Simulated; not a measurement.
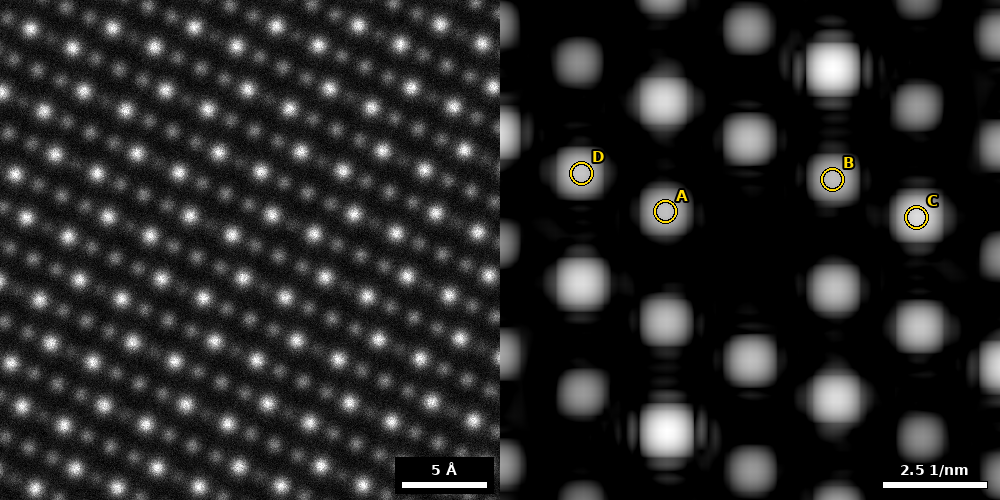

Integrated-DPC-like image of TiO (C2/m, No. 12) along [001]. Simulated as the projected potential of neutral atoms (B = 0.5 Å²) blurred by a 0.50 Å probe, the thin-sample limit of integrated differential phase contrast. Shot noise was added. Model: the end point of a relaxation with the program, DFT PBE, scalar-relativistic, plane waves, PAW.

The right panel is the modulus of the image's Fourier transform on a logarithmic scale.

a = 9.326 Å, b = 4.165 Å, c = 5.846 Å, α = 90.00°, β = 107.34°, γ = 90.00°

Index the marked spots and give their plane spacings (the zone axis points at the viewer; indices equivalent by symmetry, or all signs reversed, are as good).

Answer. A: (200), d = 4.45 Å; B: (-1 -1 0), d = 3.77 Å; C: (-3 -1 0), d = 2.42 Å; D: (400), d = 2.23 Å. A and B enclose 115°, and every spot obeys the zone law hu + kv + lw = 0 for [001].

Cost: the PBE cell relaxation behind this (10 atoms in its input) took 4 min (wall time) on 4 threads of Arm Neoverse V1, with a peak memory of 1.2 GiB. The host was shared, and the program was a development build.
